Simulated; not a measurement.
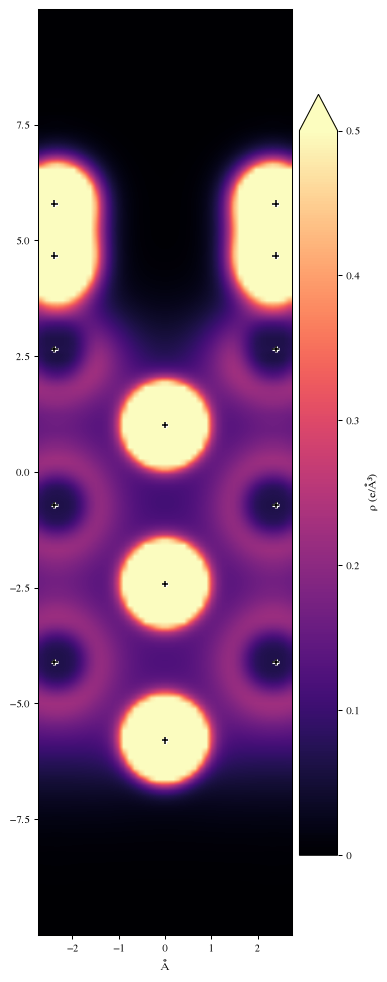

The valence pseudo-density on a plane through atoms (crosses mark nuclei in the plane).

Method: DFT PBE, scalar-relativistic, plane waves, PAW.

Candidates:
A. Sc$_{3}$Al$_{3}$N$_{2}$ (slab), a = 3.38 Å, b = 3.38 Å, c = 28.55 Å, α = 90.00°, β = 90.00°, γ = 90.00°. Relaxed with some atoms or directions held in place (force components of up to 0.3 eV/Å remain).
B. GaP, a = 5.51 Å, b = 5.51 Å, c = 5.51 Å, α = 90.00°, β = 90.00°, γ = 90.00°. Space group F-43m; a cell that goes back to a database of computed crystals (as listed there, or changed since), not necessarily the ambient phase.
C. SnS$_{2}$, a = 3.70 Å, b = 3.70 Å, c = 13.97 Å, α = 90.00°, β = 90.00°, γ = 120.00°. Space group P6₃mc; a cell that goes back to a database of computed crystals (as listed there, or changed since), not necessarily the ambient phase.

Which system is this?

Answer. Candidate A: Sc$_{3}$Al$_{3}$N$_{2}$ on the (110) plane of the calculation cell, a cut from vacuum to vacuum, which holds Sc, Al and N. N–N (1.12 Å): ρ at the midpoint is about 4.3 e/Å³. Al–N (2.02 Å): ρ is about 0.45 e/Å³ halfway.

Wall-clock times: PBE cell relaxation (2 runs, 2 to 6 atoms), 0.68 to 37 s each on 1 to 8 threads; PBE relaxation (8 atoms), 55 s on one thread. They ran on various AMD EPYC and Intel Xeon processors. Each time covers all that its run computed. The hosts were shared, so the times are rough. The program was a development build.
